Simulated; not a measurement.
The coordinates of a crystal:

```
CELL_PARAMETERS angstrom
4.09388 0.00000 0.00000
0.00000 4.09388 0.00000
0.00000 0.00000 4.09388
ATOMIC_POSITIONS crystal
Ba 0.50000 0.50000 0.50000
Ir 0.00000 0.00000 0.00000
O 0.00000 0.50000 0.00000
O 0.50000 0.00000 0.00000
O 0.00000 0.00000 0.50000
```

Before looking at a picture, describe the arrangement of atoms.

Answer. Chemical formula BaIrO₃. The structure has Pm-3m (No. 221) symmetry and a primitive cubic lattice. The structure is of the kind named cubic perovskite. It has 5 atoms to the cell (1 Ba, 1 Ir, 3 O). The polyhedra are IrO6 octahedra; they share corners. Ba is linked to twelve O in a cuboctahedral arrangement at 2.89 Å. About every Ir there are six O in an octahedral arrangement at 2.05 Å. Each O has four Ba and two Ir in a distorted octahedral arrangement (2.89 Å to Ba, 2.05 Å to Ir). The bonds build a three-dimensional framework.

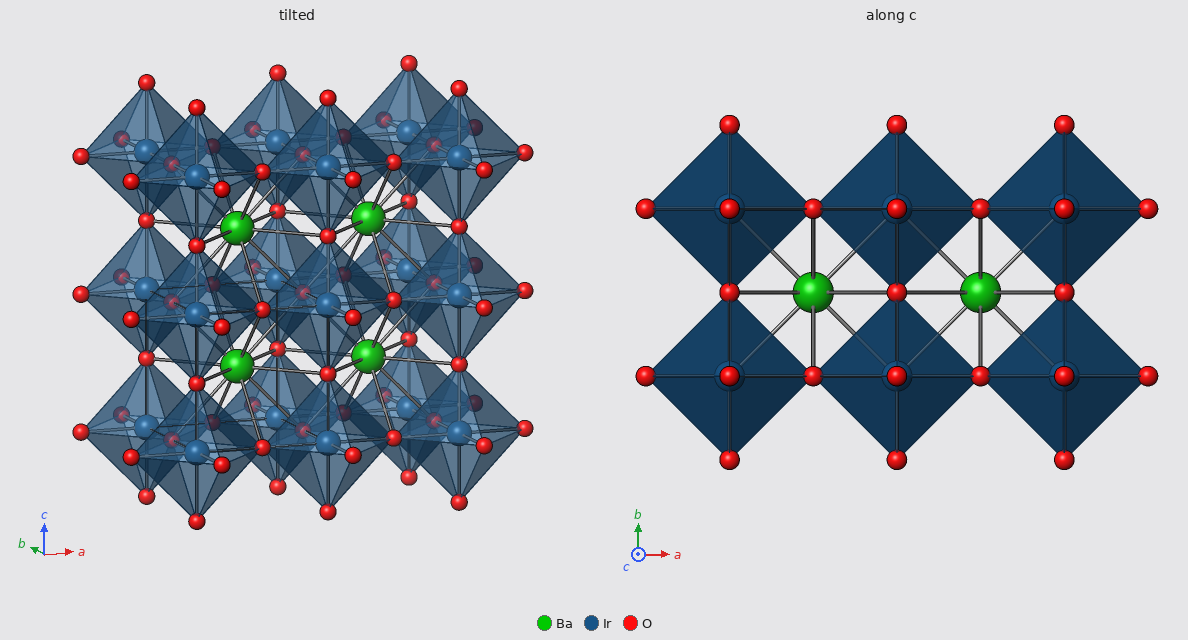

Drawn in the polyhedral manner and seen slightly off an axis and along the c axis. A 2×1×2 array of cells is drawn; the conventional unit cell has the solid edges. A few atoms beyond the faces are included.

The picture shows a structure as deposited in the Crystallography Open Database, scaled to 99.5 % of the listed volume; the geometry isn't optimised. It went into a calculation with the program.

At this level of theory the cell isn't at rest (stretched, at -8 GPa), so its distances can differ from those at equilibrium, the more so the softer the solid.

Timing: the run behind this (5 atoms in its input) took 74 s on one thread (processor not recorded). The program was a development build.
